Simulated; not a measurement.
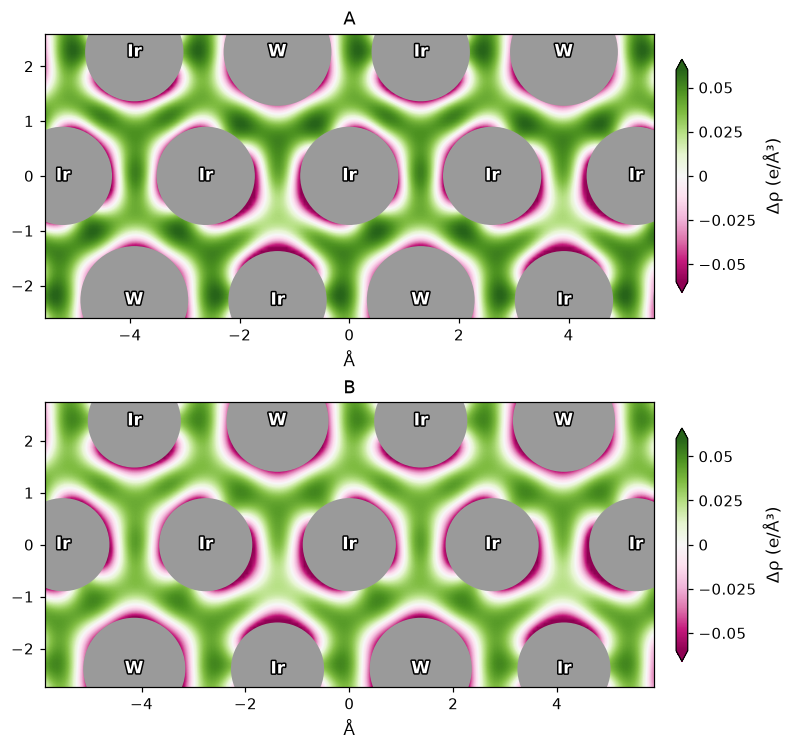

Ir3W: deformation density on the (001) plane of the conventional cell at two volumes, with the same fractional coordinates and one colour scale. Grey discs cover the cores.

Space group P6_3/mmc. The cell comes from a database of computed structures, not from a measurement.

The calculation used an electronic-structure code, DFT PBE, scalar-relativistic, plane waves, PAW.

> How do the two volumes compare, and how does the bonding charge respond?

B is the larger cell: A has 85 % of the volume of B.
- From B to A, Ir–Ir goes from 2.72 to 2.57 Å, and Δρ at its midpoint from +0.04 to +0.05 e/Å³.
- From B to A, Ir–W goes from 2.72 to 2.58 Å, and Δρ at its midpoint from +0.07 to +0.08 e/Å³.
- The pressure is 5 GPa in B and 95 GPa in A.
- The rearranged charge is 0.23 e an atom in B and 0.22 e in A.

Run times: 56 s (base cell) and 60 s (scaled cell), on 2 threads of Arm Neoverse V1, with other jobs on the host.
